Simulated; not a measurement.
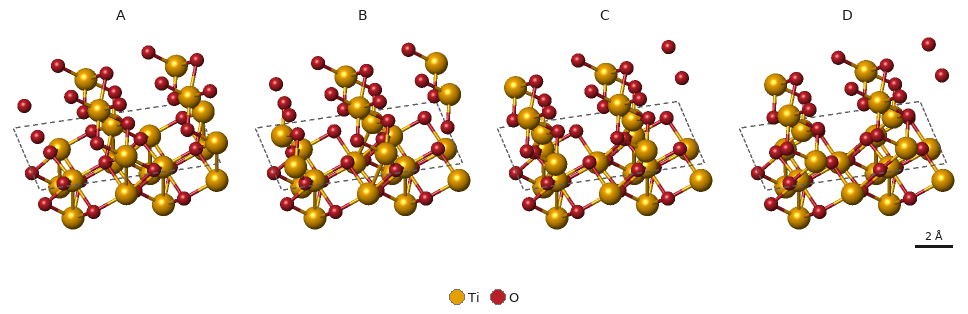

A scan of crystalline Ti2O3 (P2_1/m) along one coordinate. Style: ball-and-stick. Shown: the layers on both sides of the dashed plane, obliquely from above.

Theory: DFT r2SCAN, scalar-relativistic, plane waves, PAW. Settings: plane-wave cutoff 500 eV; k-point mesh 7 × 11 × 3; occupations gaussian; smearing width 0.03 eV; no spin polarisation. Energies (free energies at the smearing named) are counted from the relaxed crystal.

Q: Which coordinate changes from frame to frame?

A: The crystal above a cut along the (0 0 1) plane of the conventional cell (between a plane of O below and one of Ti above, 1.22 Å apart) is slid rigidly by fractions of an in-plane lattice vector 5.16 Å long (a generalised stacking fault). In the frames the slip is 0.00 (A), 0.20 (B), 0.40 (C), 0.60 (D). One cut stands in each cell, which starts 14.1 Å high; nothing is relaxed, and the dashed outline marks the cut. Their energies are 0 mJ/m², 8077 mJ/m², 9804 mJ/m², 1259 mJ/m².

Timing: 4 of the runs behind this (r2SCAN single point; inputs of 20 atoms) took 46 s to 2.2 min of wall time each, on 2 threads of Intel Xeon 6975P-C (Granite Rapids). The hosts were shared with other jobs. The program was a development build.
